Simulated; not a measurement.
Input of the run:

```
crystal:
  lattice:
    - [0.0, 2.6015176528, 2.6015176528]
    - [2.6015176528, 0.0, 2.6015176528]
    - [2.6015176528, 2.6015176528, 0.0]
  atoms:
    - { symbol: Mg, position: [0.0, 0.0, 0.0] }
    - { symbol: S, position: [0.5, 0.5, 0.5] }
kpoints:
  mp_grid: { grid: [8, 8, 8] }
  band_path:
    path:
      - [[0.0, 0.0, 0.0], [0.5, 5.38619181597e-35, 0.5], [0.625, 0.25, 0.625]]
      - [[0.375, 0.375, 0.75], [0.0, 0.0, 0.0], [0.5, 0.5, 0.5], [0.5, 0.25, 0.75], [0.5, 5.38619181597e-35, 0.5]]
    npoints: 10
hamiltonian:
  xc: pbe
scf:
  occupations: { method: fermi_dirac, width: 0.02 }
  n_extra_bands: 4
output:
  forces: true
  stress: true
  eigenvalues: true
```

Run as:
```bash
dft run input.yaml --threads 2 --pin off --max-ram 29491MiB --backend cpu --events-out ev --progress --plain --runs-dir out
```

Predict the main features of the band structure and density of states. The path is Γ–X–U|K–Γ–L–W–X.

A semiconductor. The gap along this path is 2.79 eV and indirect, from the valence-band top at Γ to the conduction-band bottom at X; the smallest direct gap is 3.72 eV, at Γ. Three bands meet at the valence-band top at Γ: it is triply degenerate (spin aside). The top valence band spans 2.4 eV and the lowest conduction band 3.4 eV. The direct gaps are 7.61 eV at W, 4.47 eV at X and 5.14 eV at L.

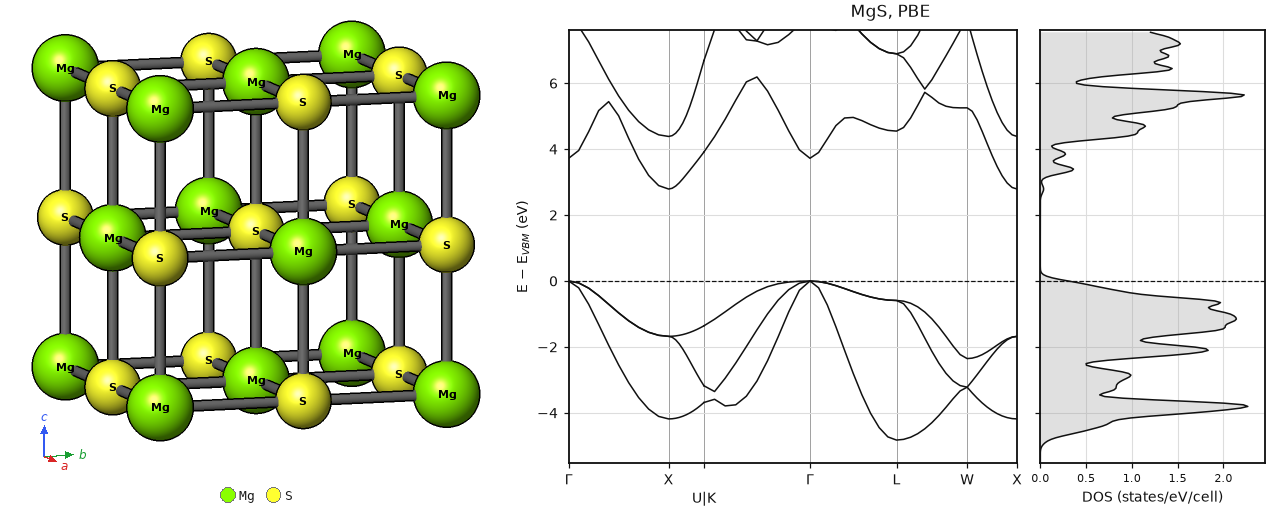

Band structure and density of states, beside the structure. Energies are counted from the top of the valence band. The curve is built from the levels of the k mesh with Gaussians 0.3 eV wide, which also blur the band edges.

Timing: the PBE band structure behind this (2 atoms in its input) took 0.77 s on 2 threads of AMD EPYC 7R13 (Zen 3), with a peak memory of 0.39 GiB. The host was shared, so the time is rough. The program was a development build.
